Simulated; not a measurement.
```cif
data_structure
_symmetry_space_group_name_H-M 'P 1'
_symmetry_Int_Tables_number 1
_cell_length_a 6.3182
_cell_length_b 6.3182
_cell_length_c 4.4676
_cell_angle_alpha 90.000
_cell_angle_beta 90.000
_cell_angle_gamma 90.000
_cell_volume 178.35
loop_
_atom_site_label
_atom_site_type_symbol
_atom_site_fract_x
_atom_site_fract_y
_atom_site_fract_z
_atom_site_occupancy
Al1 Al 0.00000 0.00000 0.00000 1
Al2 Al 0.50000 0.50000 0.00000 1
Ga1 Ga 0.48417 0.00000 0.00000 1
Ga2 Ga 0.98417 0.50000 0.00000 1
Ga3 Ga 0.23417 0.25000 0.50000 1
Ga4 Ga 0.73417 0.75000 0.50000 1
Ga5 Ga 0.73417 0.25000 0.50000 1
Ga6 Ga 0.23417 0.75000 0.50000 1
N1 N 0.50000 0.25503 0.24497 1
N2 N 0.00000 0.75503 0.24497 1
N3 N 0.75503 0.00000 0.75503 1
N4 N 0.25503 0.50000 0.75503 1
N5 N 0.24497 0.00000 0.75503 1
N6 N 0.74497 0.50000 0.75503 1
N7 N 0.00000 0.24497 0.24497 1
N8 N 0.50000 0.74497 0.24497 1
```

Space group Cm; a structure from a database of computed crystals, not necessarily the ambient phase; changed on purpose from its base cell (all Ga atoms moved -0.100 Å, as atom 2 along Cartesian [1 -1 0]); not relaxed (largest force 1.7 eV/Å).

Level of theory: DFT PBEsol, scalar-relativistic, plane waves, PAW.

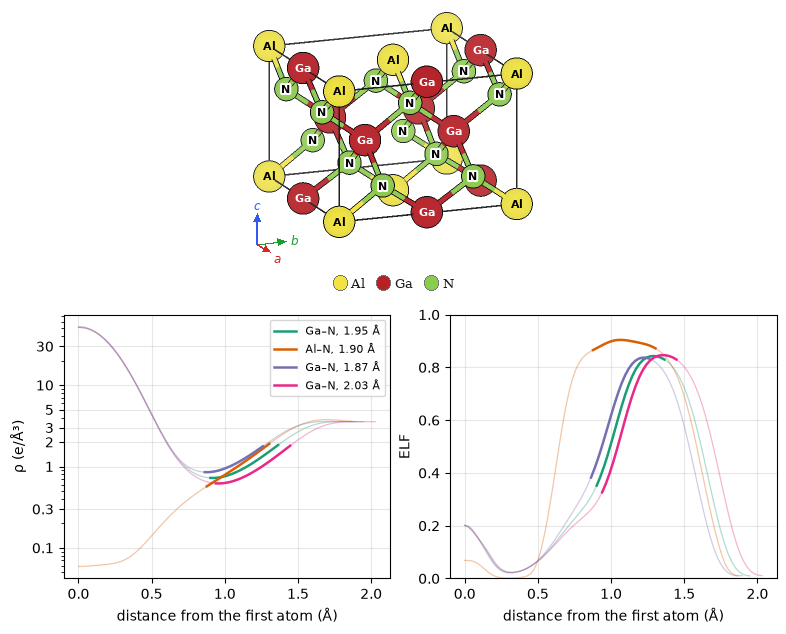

AlGa$_{3}$N$_{4}$. Valence pseudo-density and electron localisation function along straight lines between neighbouring atoms. Thin, pale parts lie inside the atomic spheres. The structure is drawn too.

The density is the valence pseudo-density of a PAW calculation; it isn't the true density close to the nuclei.

What can be read from the curves?

Answer. Ga–N (1.95 Å): ρ is about 0.74 e/Å³ halfway; the ELF peaks at about 0.85 in the valence shell of N, 0.7 Å from its nucleus, and is about 0.45 at the midpoint.
Al–N (1.90 Å): ρ at the midpoint is about 0.69 e/Å³; the ELF peaks at about 0.90 between the atoms, as expected for a polar covalent bond.
Ga–N (1.87 Å): the density is about 0.87 e/Å³ at the midpoint; the ELF peaks at about 0.85 in the valence shell of N, 0.7 Å from its nucleus, and is about 0.50 at the midpoint.
Ga–N (2.03 Å): ρ at the midpoint is about 0.63 e/Å³; the ELF peaks at about 0.85 in the valence shell of N, 0.7 Å from its nucleus, and is about 0.45 at the midpoint.

The PBEsol single point behind this (8 atoms in its input) took 29 s on 2 threads of Intel Xeon at 2.5 GHz (Skylake/Cascade Lake), with a peak memory of 0.48 GiB. Launch command: `dft run input.yaml --threads 2 --pin off --max-ram 5120MiB --backend cpu --events-out ev --progress --plain --runs-dir out`. The host was shared, and the program was a development build.
